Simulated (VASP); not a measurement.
**Geometry relaxation, with input and output: FeI2 (part 3 of 3)**

FeI2 (P-3m1, 3 atoms in the cell); Kohn-Sham DFT of a periodic cell, PBE with D3, VASP PAW PBE potentials, recommended, spin-polarised (VASP 6.6.1); cutoff 600 eV, 8×8×4 k-mesh, fermi-dirac of 0.05 eV, collinear spins. The structure derives from an entry of the Crystallography Open Database.

Geometry of the input (Å; fractional positions):
```
4.0400  0.0000  0.0000
-2.0200  3.4987  0.0000
0.0000  0.0000  6.7500
I  0.6667  0.3333  0.7500
I  0.3333  0.6667  0.2500
Fe 0.0000  0.0000  0.0000
```

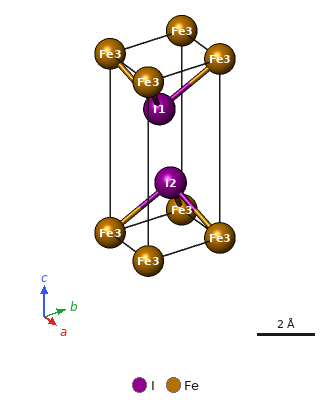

The geometry at step 5 of the log (ball-and-stick view of the cell of the calculation, seen slightly off an axis; atoms are numbered from 1 in the order of the input).

Parts of OUTCAR, continued:
```
 E8    (eV) :    -0.4652

  FORCE on cell =-STRESS in cart. coord.  units (eV):
  Direction    XX          YY          ZZ          XY          YZ          ZX
  --------------------------------------------------------------------------------------
  -------------------------------------------------------------------------------------
  Total      -0.10296    -0.10296     0.19885     0.00000     0.00000     0.00000
  in kB      -1.77122    -1.77122     3.42072     0.00000     0.00000     0.00000
  external pressure =       -0.04 kB  Pullay stress =        0.00 kB

 VOLUME and BASIS-vectors are now :
 -----------------------------------------------------------------------------
  energy-cutoff  :      600.00
  volume of cell :       93.13
      direct lattice vectors                 reciprocal lattice vectors
     4.003382595  0.000000000 -0.000000000     0.249788766  0.144215612 -0.000000000
    -2.001691297  3.467031028  0.000000000    -0.000000000  0.288431223 -0.000000000
    -0.000000000  0.000000000  6.710034028     0.000000000  0.000000000  0.149030541

 POSITION                                       TOTAL-FORCE (eV/Angst)
 -----------------------------------------------------------------------------------
      2.00169      1.15568      5.10250         0.000000     -0.000000     -0.013700
     -0.00000      2.31135      1.60754        -0.000000      0.000000      0.013700
     -2.00169      3.46703      0.00000         0.000000     -0.000000      0.000000
 -----------------------------------------------------------------------------------
    total drift:                               -0.000000     -0.000000      0.000000

  FREE ENERGIE OF THE ION-ELECTRON SYSTEM (eV)
  ---------------------------------------------------
  free  energy   TOTEN  =       -12.2991621956 eV

  energy  without entropy=      -12.2750161204  energy(sigma->0) =      -12.28708916

--------------------------------------- Ionic step       11  -------------------------------------------

 number of electron      21.9999996 magnetization       3.9998275

 Free energy of the ion-electron system (eV)
  ---------------------------------------------------
  ext. energy  EPLUGINS =         0.00000000
  ---------------------------------------------------
  free energy    TOTEN  =       -11.56285249 eV

  energy without entropy =      -11.53897618  energy(sigma->0) =      -11.55091433

 E-fermi :   4.2305     XC(G=0):  -8.8914     alpha+bet : -9.2505

 val. band max:        4.1474405813   @ k =   0.1250   0.0000   0.0000
 cond. band min:       4.2398991820   @ k =   0.1250   0.1250   0.5000
 fundamental gap:      0.0924586007
 Fermi energy:         4.2305003086

 spin component 1

 k-point     1 :       0.0000    0.0000    0.0000
  band No.  band energies     occupation
      1      -9.5146      1.00000
      2      -8.6379      1.00000
      3      -1.1963      1.00000
      4       0.1692      1.00000
      5       0.1692      1.00000
      6       1.1660      1.00000
      7       1.2712      1.00000
      8       1.2712      1.00000
      9       2.9777      1.00000
     10       3.0767      1.00000
     11       3.0767      1.00000
     12       3.8166      0.99975
     13       3.8166      0.99975
     14       7.2001      0.00000
     15       8.1639      0.00000
     16      10.2108      0.00000
     17      10.2108      0.00000

 k-point     2 :       0.1250    0.0000    0.0000
  band No.  band energies     occupation
      1      -9.4109      1.00000
      2      -8.5892      1.00000
      3      -1.0519      1.00000
      4       0.0880      1.00000
      5       0.1946      1.00000
      6       1.0560      1.00000
      7       1.2138      1.00000
      8       1.2269      1.00000
      9       2.3865      1.00000
     10       2.8649      1.00000
     11       2.8694      1.00000
     12       3.4624      1.00000
     13       3.8105      0.99978
     14       7.8720      0.00000
     15       8.7989      0.00000
     16       9.6536      0.00000
     17      10.5108      0.00000

 k-point     3 :       0.2500    0.0000    0.0000
  band No.  band energies     occupation
      1      -9.1319      1.00000
      2      -8.4755      1.00000
      3      -0.6815      1.00000
      4      -0.0859      1.00000
      5       0.2484      1.00000
      6       0.3201      1.00000
      7       1.1592      1.00000
      8       1.1711      1.00000
      9       1.7054      1.00000
     10       2.0717      1.00000
     11       2.4007      1.00000
     12       3.3820      1.00000
     13       3.7913      0.99985
     14       7.8854      0.00000
     15       8.9767      0.00000
     16      10.0602      0.00000
     17      10.7599      0.00000

 k-point     4 :       0.3750    0.0000    0.0000
  band No.  band energies     occupation
      1      -8.7831      1.00000
      2      -8.3888      1.00000
      3      -0.8837      1.00000
      4      -0.1387      1.00000
      5       0.0562      1.00000
      6       0.2789      1.00000
      7       1.0930      1.00000
      8       1.1241      1.00000
      9       1.2059      1.00000
     10       1.6596      1.00000
     11       1.9036      1.00000
     12       3.2948      1.00000
     13       3.7720      0.99990
     14       7.1870      0.00000
     15       8.8069      0.00000
     16       9.5178      0.00000
     17      10.5220      0.00000

 k-point     5 :       0.5000    0.0000    0.0000
  band No.  band energies     occupation
      1      -8.5748      1.00000
      2      -8.4010      1.00000
      3      -1.2370      1.00000
      4      -0.1335      1.00000
      5       0.2610      1.00000
      6       0.2804      1.00000
      7       0.9393      1.00000
      8       1.0102      1.00000
      9       1.3603      1.00000
     10       1.5246      1.00000
     11       1.5877      1.00000
     12       3.1819      1.00000
     13       3.7645      0.99991
     14       6.9585      0.00000
     15       8.6332      0.00000
     16       9.3054      0.00000
     17      10.3871      0.00000

 [... the levels of 18 k-points are left out ...]

 k-point    24 :       0.2500    0.2500    0.2500
  band No.  band energies     occupation
      1      -8.5962      1.00000
      2      -8.3836      1.00000
      3      -0.7838      1.00000
      4      -0.3260      1.00000
      5       0.1270      1.00000
      6       0.3923      1.00000
      7       0.4300      1.00000
      8       1.0863      1.00000
      9       1.2588      1.00000
     10       1.5243      1.00000
     11       1.9758      1.00000
     12       2.8478      1.00000
     13       3.4523      1.00000
     14       7.6420      0.00000
     15       9.2034      0.00000
     16      10.4461      0.00000
     17      10.7895      0.00000

 [... further k-points ...]

 spin component 2

 k-point     1 :       0.0000    0.0000    0.0000
  band No.  band energies     occupation
      1      -9.3326      1.00000
      2      -8.4669      1.00000
      3      -0.8032      1.00000
      4       1.9085      1.00000
      5       1.9085      1.00000
      6       3.1582      1.00000
      7       3.2719      1.00000
      8       3.2719      1.00000
      9       3.9322      0.99744
     10       3.9322      0.99744
     11       4.4774      0.00711
     12       5.7095      0.00000
     13       5.7095      0.00000
     14       7.6753      0.00000
     15       8.3613      0.00000
     16      10.6187      0.00000
     17      10.6187      0.00000

 k-point     2 :       0.1250    0.0000    0.0000
  band No.  band energies     occupation
      1      -9.2298      1.00000
      2      -8.4159      1.00000
      3      -0.6618      1.00000
      4       1.5328      1.00000
      5       1.8803      1.00000
      6       2.3682      1.00000
      7       2.9381      1.00000
      8       3.0898      1.00000
      9       3.9996      0.99023
     10       4.1474      0.84040
     11       4.5862      0.00081
     12       5.5030      0.00000
     13       5.6513      0.00000
     14       8.3683      0.00000
     15       9.0491      0.00000
     16      10.0886      0.00000
     17      10.9523      0.00000

 k-point     3 :       0.2500    0.0000    0.0000
  band No.  band energies     occupation
      1      -8.9533      1.00000
      2      -8.2962      1.00000
      3      -0.3049      1.00000
      4       0.6537      1.00000
      5       1.1868      1.00000
      6       1.8129      1.00000
      7       2.4399      1.00000
      8       2.6733      1.00000
      9       3.9605      0.99550
     10       4.3358      0.10850
     11       4.6931      0.00010
     12       5.4763      0.00000
     13       5.5992      0.00000
     14       8.5353      0.00000
     15       9.3042      0.00000
     16      10.3668      0.00000
     17      11.2204      0.00000

 k-point     4 :       0.3750    0.0000    0.0000
  band No.  band energies     occupation
      1      -8.6076      1.00000
      2      -8.2030      1.00000
      3      -0.5130      1.00000
      4       0.1955      1.00000
      5       0.7654      1.00000
      6       1.7631      1.00000
      7       2.0508      1.00000
      8       2.0790      1.00000
      9       3.9004      0.99865
     10       4.3915      0.03844
     11       4.7186      0.00006
     12       5.5257      0.00000
     13       5.6172      0.00000
     14       7.9111      0.00000
     15       9.0801      0.00000
     16       9.9020      0.00000
     17      10.9278      0.00000

 k-point     5 :       0.5000    0.0000    0.0000
  band No.  band energies     occupation
      1      -8.4044      1.00000
      2      -8.2089      1.00000
      3      -0.8724      1.00000
      4       0.0465      1.00000
      5       1.1303      1.00000
      6       1.6130      1.00000
      7       1.7843      1.00000
      8       1.8657      1.00000
      9       3.8736      0.99921
     10       4.4013      0.03178
     11       4.6833      0.00012
     12       5.5098      0.00000
     13       5.6341      0.00000
     14       7.7592      0.00000
     15       8.8694      0.00000
     16       9.7233      0.00000
     17      10.7704      0.00000

 [... the levels of 18 k-points are left out ...]

 k-point    24 :       0.2500    0.2500    0.2500
  band No.  band energies     occupation
      1      -8.4194      1.00000
      2      -8.1985      1.00000
      3      -0.4213      1.00000
      4       0.0428      1.00000
      5       0.7551      1.00000
      6       1.3251      1.00000
      7       1.4241      1.00000
      8       2.0278      1.00000
      9       4.2871      0.24383
     10       4.3608      0.06880
     11       4.6430      0.00026
     12       5.1682      0.00000
     13       5.6013      0.00000
     14       8.3307      0.00000
     15       9.5067      0.00000
     16      10.7246      0.00000
     17      11.1347      0.00000

 [... further k-points ...]

------------------------ aborting loop because EDIFF is reached ----------------------------------------

 Edisp (eV)   -0.73764

 E8    (eV) :    -0.4645

  FORCE on cell =-STRESS in cart. coord.  units (eV):
  Direction    XX          YY          ZZ          XY          YZ          ZX
  --------------------------------------------------------------------------------------
  -------------------------------------------------------------------------------------
  Total      -0.05801    -0.05801     0.05411     0.00000     0.00000    -0.00000
  in kB      -0.99508    -0.99508     0.92818     0.00000     0.00000    -0.00000
  external pressure =       -0.35 kB  Pullay stress =        0.00 kB

 VOLUME and BASIS-vectors are now :
 -----------------------------------------------------------------------------
  energy-cutoff  :      600.00
  volume of cell :       93.40
      direct lattice vectors                 reciprocal lattice vectors
     3.993441865 -0.000000000 -0.000000000     0.250410557  0.144574602 -0.000000000
    -1.996720932  3.458422103  0.000000000    -0.000000000  0.289149204 -0.000000000
    -0.000000000  0.000000000  6.762545113     0.000000000 -0.000000000  0.147873320

 POSITION                                       TOTAL-FORCE (eV/Angst)
 -----------------------------------------------------------------------------------
      1.99672      1.15281      5.14641        -0.000000      0.000000      0.001737
     -0.00000      2.30561      1.61613         0.000000     -0.000000     -0.001737
     -0.00000      0.00000      6.76255         0.000000     -0.000000      0.000000
 -----------------------------------------------------------------------------------
    total drift:                               -0.000000     -0.000000      0.000000

  FREE ENERGIE OF THE ION-ELECTRON SYSTEM (eV)
  ---------------------------------------------------
  free  energy   TOTEN  =       -12.3004891814 eV

  energy  without entropy=      -12.2766128751  energy(sigma->0) =      -12.28855103

 reached required accuracy - stopping structural energy minimisation

 total charge

# of ion       s       p       d       tot
------------------------------------------
    1        1.513   2.766   0.027   4.307
    2        1.513   2.766   0.027   4.307
    3        0.293   0.280   6.066   6.640
--------------------------------------------------
tot          3.319   5.813   6.121  15.253

 magnetization (x)

# of ion       s       p       d       tot
------------------------------------------
    1        0.012   0.159   0.001   0.172
    2        0.012   0.159   0.001   0.172
    3        0.024   0.020   3.347   3.392
--------------------------------------------------
tot          0.047   0.339   3.350   3.736
```

CONTCAR:
```
FeI2
   1.00000000000000
     3.9934418647789292   -0.0000000000000000   -0.0000000000000000
    -1.9967209323894646    3.4584221034453386    0.0000000000000000
    -0.0000000000000000    0.0000000000000000    6.7625451129761762
  I               Fe
     2     1
Direct
     0.6666666667000030    0.3333333332999970    0.7610174733910656
     0.3333333332999970    0.6666666667000030    0.2389825266089343
     0.0000000000000000    0.0000000000000000    1.0000000000000000

  0.00000000E+00  0.00000000E+00  0.00000000E+00
  0.00000000E+00  0.00000000E+00  0.00000000E+00
  0.00000000E+00  0.00000000E+00  0.00000000E+00
```

Trajectory as extended XYZ (Å, eV, eV/Å), 11 frames, from step=0 to step=10:
```
3
Lattice="4.0400 0.0000 0.0000 -2.0200 3.4987 0.0000 0.0000 0.0000 6.7500" Properties=species:S:1:pos:R:3:forces:R:3 step=0 energy=-12.24211
I     2.0200    1.1662    5.0625    0.0000   0.0000   0.5633
I     0.0000    2.3325    1.6875    0.0000   0.0000  -0.5633
Fe    0.0000    0.0000    0.0000    0.0000   0.0000   0.0000
3
Lattice="3.9638 0.0000 0.0000 -1.9819 3.4328 0.0000 0.0000 0.0000 6.5996" Properties=species:S:1:pos:R:3:forces:R:3 step=1 energy=-12.28635
I     1.9819    1.1443    4.9762    0.0000   0.0000  -0.1936
I     0.0000    2.2885    1.6233    0.0000   0.0000   0.1936
Fe    0.0000    0.0000    6.5996    0.0000   0.0000   0.0000
3
Lattice="3.9828 0.0000 0.0000 -1.9914 3.4492 0.0000 0.0000 0.0000 6.6371" Properties=species:S:1:pos:R:3:forces:R:3 step=2 energy=-12.28964
I     1.9914    1.1497    4.9977    0.0000   0.0000   0.2202
I     0.0000    2.2995    1.6394    0.0000   0.0000  -0.2202
Fe    0.0000    0.0000    0.0000    0.0000   0.0000   0.0000
3
Lattice="3.9795 0.0000 0.0000 -1.9898 3.4464 0.0000 0.0000 0.0000 6.6305" Properties=species:S:1:pos:R:3:forces:R:3 step=3 energy=-12.29031
I     1.9898    1.1488    4.9940    0.0000   0.0000   0.1955
I     0.0000    2.2976    1.6366    0.0000   0.0000  -0.1955
Fe    0.0000    0.0000    6.6306    0.0000   0.0000   0.0000
3
Lattice="3.9742 0.0000 0.0000 -1.9871 3.4418 0.0000 0.0000 0.0000 6.6200" Properties=species:S:1:pos:R:3:forces:R:3 step=4 energy=-12.29073
I     1.9871    1.1473    4.9880    0.0000   0.0000   0.1433
I     0.0000    2.2945    1.6321    0.0000   0.0000  -0.1433
Fe    0.0000    0.0000    0.0000    0.0000   0.0000   0.0000
3
Lattice="3.9755 0.0000 0.0000 -1.9878 3.4429 0.0000 0.0000 0.0000 6.6226" Properties=species:S:1:pos:R:3:forces:R:3 step=5 energy=-12.29071
I     1.9878    1.1476    4.9894    0.0000   0.0000   0.1587
I     0.0000    2.2953    1.6332    0.0000   0.0000  -0.1587
Fe    0.0000    0.0000    0.0000    0.0000   0.0000   0.0000
3
Lattice="3.9800 0.0000 -0.0000 -1.9900 3.4468 0.0000 -0.0000 0.0000 6.6367" Properties=species:S:1:pos:R:3:forces:R:3 step=6 energy=-12.29330
I     1.9900    1.1489    5.0075    0.0000   0.0000   0.1308
I     0.0000    2.2979    1.6292    0.0000   0.0000  -0.1308
Fe    0.0000    0.0000    6.6367    0.0000   0.0000   0.0000
3
Lattice="3.9935 0.0000 -0.0000 -1.9967 3.4584 0.0000 -0.0000 0.0000 6.6789" Properties=species:S:1:pos:R:3:forces:R:3 step=7 energy=-12.29819
I     1.9967    1.1528    5.0620    0.0000   0.0000   0.0480
I     0.0000    2.3056    1.6170    0.0000   0.0000  -0.0480
Fe    3.9935    0.0000    0.0000    0.0000   0.0000   0.0000
3
Lattice="4.0204 0.0000 -0.0000 -2.0102 3.4817 0.0000 -0.0000 0.0000 6.7633" Properties=species:S:1:pos:R:3:forces:R:3 step=8 energy=-12.29601
I     2.0102    1.1606    5.1714    0.0000   0.0000  -0.1082
I     0.0000    2.3212    1.5920    0.0000   0.0000   0.1082
Fe    0.0000    0.0000    6.7633    0.0000   0.0000   0.0000
3
Lattice="4.0034 0.0000 -0.0000 -2.0017 3.4670 0.0000 -0.0000 0.0000 6.7100" Properties=species:S:1:pos:R:3:forces:R:3 step=9 energy=-12.29916
I     2.0017    1.1557    5.1025    0.0000   0.0000  -0.0137
I     0.0000    2.3114    1.6075    0.0000   0.0000   0.0137
Fe   -2.0017    3.4670    0.0000    0.0000   0.0000   0.0000
3
Lattice="3.9934 -0.0000 -0.0000 -1.9967 3.4584 0.0000 -0.0000 0.0000 6.7625" Properties=species:S:1:pos:R:3:forces:R:3 step=10 energy=-12.30049
I     1.9967    1.1528    5.1464    0.0000   0.0000   0.0017
I     0.0000    2.3056    1.6161    0.0000   0.0000  -0.0017
Fe    0.0000    0.0000    6.7625    0.0000   0.0000   0.0000
```

Key numbers:

- outcome: converged
- space group (tolerance 0.01 Å): P-3m1 (164)
- electrons treated: 22
- free energy: −12.3005 eV
- dispersion energy: −0.7376 eV
- Fermi energy: 4.231 eV
- gap on the k-point mesh: none (metallic)
- net moment of the cell: 4.00 μB
- pressure: −0.04 GPa
- final volume: 93.40 Å³
- largest force (length of the vector) at the end: 0.002 eV/Å
- final cell: a = 3.993 Å, b = 3.993 Å, c = 6.763 Å, α = 90.00°, β = 90.00°, γ = 120.00°
- wall time: 15 min
- peak memory: 0.37 GiB

Hardware used: one MPI rank of Intel Xeon Platinum 8488C (Sapphire Rapids). The host was shared with other jobs.
